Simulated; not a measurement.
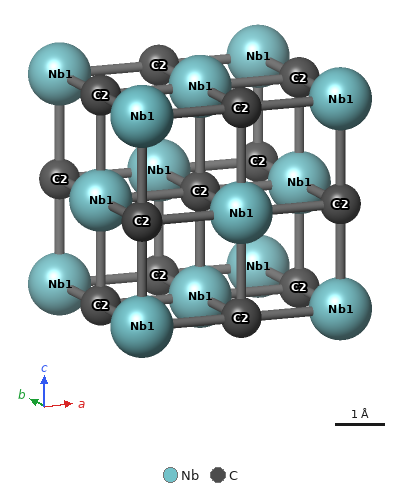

The structure (ball-and-stick view of the cell 4 times as large as that of the calculation, set on its symmetry axes, seen slightly off an axis; atoms are numbered from 1 in the order of the input).

**NbC: one change and its effect**

System: NbC (2 atoms in the cell).
Method of run 1: DFT r2SCAN, scalar-relativistic, plane waves, PAW, no spin polarisation.

The structure derives from an entry of the Crystallography Open Database. Text and figures count atoms from 1; the logs count them from 0 in places.

**Input, run 1**
```yaml
crystal:
  lattice:
    - [0.0, 2.2, 2.2]
    - [2.2, 0.0, 2.2]
    - [2.2, 2.2, 0.0]
  atoms:
    - { symbol: Nb, position: [0.0, 0.0, 0.0] }
    - { symbol: C, position: [0.5, 0.5, 0.5] }
basis:
  ecutwfc: 500
  ecutrho_ratio: 4
kpoints:
  mp_grid: { grid: [14, 14, 14] }
hamiltonian:
  xc: r2scan
scf:
  occupations: { method: gaussian, width: 0.05 }
output:
  forces: true
  stress: true
  eigenvalues: true
```

Command:
```bash
dft run input.yaml --threads 4 --pin off --max-ram 9216MiB --backend cpu --events-out ev --progress --plain --runs-dir out
```

Hardware: 4 threads of Intel Xeon (Emerald Rapids), 12 GiB of memory available, shared host.

**Output, shortened to warnings, some set-up lines, iterations and results (run 1)**
```
Basis set: ecut = 500 eV, 537 PW (Γ), exchange–correlation on 96×96×96 points (64 copies of the dense FFT grid, shifted against one another)
Symmetry: 48 space group operations
k-points: 104 of 2744
Initial density: superposition of atomic densities (neutral atoms: chi_scale 0, normalization atom), corrected by the library's trained network
[...]
SCF iter   1: F=—  HF=-4816.488110 eV  |F-HF|=—  |Δ(HF+E_count)|=         —  Δρ=1.31e-2  dr2=4.17e-2  dr2_τ=1.73e-1  ethr=1.77e-3  ⟨swp⟩=5.4  Hψ=7692  notcnv=0
SCF iter   2: F=—  HF=-4816.502327 eV  |F-HF|=—  |Δ(HF+E_count)|=   1.42e-2  Δρ=6.36e-3  dr2=5.98e-3  dr2_τ=9.04e-4  ethr=2.45e-4  ⟨swp⟩=2.0  Hψ=3081  notcnv=0  defer=39
SCF iter   3: F=—  HF=-4816.503003 eV  |F-HF|=—  |Δ(HF+E_count)|=   6.77e-4  Δρ=1.44e-3  dr2=1.83e-4  dr2_τ=1.85e-5  ethr=3.52e-5  ⟨swp⟩=2.1  Hψ=2079  notcnv=0  defer=39
SCF iter   4: F=—  HF=-4816.503197 eV  |F-HF|=—  |Δ(HF+E_count)|=   1.93e-4  Δρ=1.79e-4  dr2=3.17e-6  dr2_τ=4.82e-7  ethr=1.08e-6  ⟨swp⟩=2.0  Hψ=1733  notcnv=0  defer=39
SCF iter   5: F=—  HF=-4816.503205 eV  |F-HF|=—  |Δ(HF+E_count)|=   8.05e-6  Δρ=3.62e-5  dr2=1.48e-7  dr2_τ=5.85e-9  ethr=1.86e-8  ⟨swp⟩=2.3  Hψ=2159  notcnv=0  defer=39
SCF iter   6: F=-4816.503205 eV  HF=-4816.503205 eV  |F-HF|=7.37e-9  |Δ(HF+E_count)|=   5.74e-7  Δρ=1.31e-5  dr2=2.57e-8  dr2_τ=1.14e-9  ethr=5.88e-10  ⟨swp⟩=7.1  Hψ=6774  …
SCF 1 converged in 6 iterations: F = -4816.503205 eV  dr2 = 2.57e-8
SCF converged after 6 iterations
Free energy (F): -4816.503205 eV
Harris-Foulkes:  -4816.503205 eV  (|F-HF|=7.37e-9)
Internal energy: -4816.501673 eV  (E = F + TS)
E sigma→0 (E₀):  -4816.502439 eV
Entropy (-TS):   -0.001532 eV (-0.766 meV/atom)
Fermi energy:    20.030244 eV
--- Per-component energies (eV) ---
  E_band       = -29.244210
  E_kinetic    = 488.225621
  E_local      = -669.191788  (includes V_loc(G=0)·N_el)
  E_nonlocal   = 143.450324
  E_hartree    = 204.617261
  E_xc         = -219.999829
  E_vxc        = -305.758841  (∫ρ·V_xc dr)
  E_paw        = -3190.009286  (= ΣΔE_a)
  E_vpaw       = -113.330967  (= ΣTr[D̂ρ^β])
  E_aug_tail   = 0.000006  (compensation charges beyond the density's cutoff)
  E_vtau       = 18.124901  (kinetic-family band-sum trace: ∫τ·v_τ [+ j·A + Jᵃ·Aᵃ] dr)
  E_ewald      = -1573.376778
  E_core_change = -0.217204  (= ΣΔE_core)
  E_smearing   = -0.001532  (= −TS)
  E_closure    = 0.000000  (closes the sum)
  Σ components = -4816.503205   (vs F -4816.503205, Δ=0.00e0)
--- Forces (eV/Å), atoms counted from 1 ---
  atom   1  Nb    -0.00000000     0.00000000     0.00000000
  atom   2  C      0.00000000    -0.00000000     0.00000000
  max |Σ_I F_I| component: 2.50e-30 eV/Å
--- Stress (GPa, compression-positive) ---
       19.268420      -0.000000      -0.000000
        0.000000      19.268420       0.000000
        0.000000      -0.000000      19.268420
  P = ⅓ Tr σ = 19.2684 GPa (192.684 kbar)
```

The input of run 2 differs as follows (lines with − go, lines with + come):
```diff
+  hubbard: { sites: [{ species: Nb, l: d, u_eff: 8.0 }], double_counting: fll }
-  eigenvalues: true
```

What does this change do to the results?

The total energies belong to different models, so their difference says nothing on which is more stable or more accurate. The pressure goes from 19.27 to 24.74 GPa. The SCF takes 9 iterations against 6. The two runs start from different initial densities, which also moves the count.

**Output, shortened to warnings, some set-up lines, iterations and results (run 2)**
```
Basis set: ecut = 500 eV, 537 PW (Γ), exchange–correlation on 96×96×96 points (64 copies of the dense FFT grid, shifted against one another)
Symmetry: 48 space group operations
k-points: 104 of 2744
Initial density: superposition of atomic densities (chi_scale 0.1, normalization cell, long waves kept (reshape's long-wave potential 0.00 eV rms))
[...]
SCF iter   1: F=—  HF=-4809.713518 eV  |F-HF|=—  |Δ(HF+E_count)|=         —  Δρ=1.89e-1  dr2=1.08e1  dr2_τ=9.74e-1  ethr=3.10e-3  ⟨swp⟩=5.4  Hψ=7116  notcnv=0
SCF iter   2: F=—  HF=-4807.281368 eV  |F-HF|=—  |Δ(HF+E_count)|=    2.43e0  Δρ=7.52e-2  dr2=1.59e0  dr2_τ=2.33e-1  ethr=3.10e-3  ⟨swp⟩=3.0  Hψ=3500  notcnv=0  defer=45
SCF iter   3: F=—  HF=-4807.006400 eV  |F-HF|=—  |Δ(HF+E_count)|=   2.75e-1  Δρ=2.80e-2  dr2=1.47e-1  dr2_τ=2.42e-2  ethr=3.10e-3  ⟨swp⟩=2.9  Hψ=2897  notcnv=0  defer=45
SCF iter   4: F=—  HF=-4807.025921 eV  |F-HF|=—  |Δ(HF+E_count)|=   1.95e-2  Δρ=9.33e-3  dr2=1.22e-2  dr2_τ=1.12e-3  ethr=8.67e-4  ⟨swp⟩=2.2  Hψ=2614  notcnv=0  defer=44
SCF iter   5: F=—  HF=-4807.026557 eV  |F-HF|=—  |Δ(HF+E_count)|=   6.36e-4  Δρ=2.41e-3  dr2=1.08e-3  dr2_τ=4.68e-5  ethr=7.19e-5  ⟨swp⟩=7.1  Hψ=12902  notcnv=0  defer=119
SCF iter   6: F=—  HF=-4807.027090 eV  |F-HF|=—  |Δ(HF+E_count)|=   5.33e-4  Δρ=7.89e-4  dr2=9.19e-5  dr2_τ=1.70e-5  ethr=6.33e-6  ⟨swp⟩=2.5  Hψ=3494  notcnv=0  defer=123
SCF iter   7: F=—  HF=-4807.027106 eV  |F-HF|=—  |Δ(HF+E_count)|=   1.63e-5  Δρ=5.03e-4  dr2=6.58e-5  dr2_τ=2.48e-6  ethr=5.40e-7  ⟨swp⟩=2.3  Hψ=1899  notcnv=0  defer=123
SCF iter   8: F=—  HF=-4807.027095 eV  |F-HF|=—  |Δ(HF+E_count)|=   1.12e-5  Δρ=7.00e-5  dr2=1.09e-6  dr2_τ=2.10e-8  ethr=3.87e-7  ⟨swp⟩=2.5  Hψ=2291  notcnv=0  defer=123
SCF iter   9: F=-4807.027095 eV  HF=-4807.027095 eV  |F-HF|=1.33e-9  |Δ(HF+E_count)|=   2.24e-7  Δρ=3.88e-6  dr2=2.79e-9  dr2_τ=7.16e-11  ethr=5.88e-10  ⟨swp⟩=2.8  Hψ=5837  …
SCF 1 converged in 9 iterations: F = -4807.027095 eV  dr2 = 2.79e-9
SCF converged after 9 iterations
Free energy (F): -4807.027095 eV
Harris-Foulkes:  -4807.027095 eV  (|F-HF|=1.33e-9)
Internal energy: -4807.025722 eV  (E = F + TS)
E sigma→0 (E₀):  -4807.026409 eV
Entropy (-TS):   -0.001373 eV (-0.686 meV/atom)
Fermi energy:    20.790932 eV
--- Per-component energies (eV) ---
  E_band       = -27.165435
  E_kinetic    = 488.888312
  E_local      = -667.003095  (includes V_loc(G=0)·N_el)
  E_nonlocal   = 142.421628
  E_hartree    = 203.000383
  E_xc         = -220.418783
  E_vxc        = -306.173771  (∫ρ·V_xc dr)
  E_hubbard    = 9.382462  (on-site DFT+U / exact-exchange correction)
  E_vhub       = 3.612182  (the Hubbard potential's part of the band-sum identity)
  E_paw        = -3189.702653  (= ΣΔE_a)
  E_vpaw       = -112.950856  (= ΣTr[D̂ρ^β])
  E_aug_tail   = 0.000007  (compensation charges beyond the density's cutoff)
  E_vtau       = 18.040650  (kinetic-family band-sum trace: ∫τ·v_τ [+ j·A + Jᵃ·Aᵃ] dr)
  E_ewald      = -1573.376778
  E_core_change = -0.217204  (= ΣΔE_core)
  E_smearing   = -0.001373  (= −TS)
  E_closure    = 0.000000  (closes the sum)
  Σ components = -4807.027095   (vs F -4807.027095, Δ=0.00e0)
--- Forces (eV/Å), atoms counted from 1 ---
  atom   1  Nb    -0.00000000    -0.00000000    -0.00000000
  atom   2  C      0.00000000    -0.00000000     0.00000000
  max |Σ_I F_I| component: 4.14e-30 eV/Å
--- Stress (GPa, compression-positive) ---
       24.739200       0.000000      -0.000000
        0.000000      24.739200      -0.000000
        0.000000       0.000000      24.739200
  P = ⅓ Tr σ = 24.7392 GPa (247.392 kbar)
Occupation matrices written to [file]
```

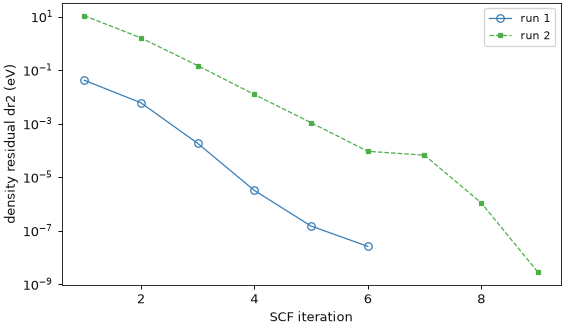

Convergence of the two runs: density residual dr2 against the SCF iteration. Run 1 takes 6 iterations in all, and run 2 takes 9.

**The two runs side by side**

| quantity | run 1 | run 2 |
| --- | --- | --- |
| outcome | converged | converged |
| free energy per atom (eV) | −2408.2516 | −2403.5135 |
| energy per atom, smearing taken to zero (eV) | −2408.2512 | −2403.5132 |
| gap on the mesh (eV) | 0.00 | – |
| pressure (GPa) | 19.27 | 24.74 |
| largest force (eV/Å) | 0.000 | 0.000 |
| SCF iterations | 6 | 9 |
| irreducible k-points | 104 | 104 |
| plane waves at Γ | 537 | 537 |
| wall time (shared host) | 1.1 s | 2 s |

For run 1: The cell is under a pressure of 19.3 GPa at this level, so it is not at its volume of zero pressure. For run 2: The cell is under a pressure of 25 GPa at this level, so it is not at its volume of zero pressure.
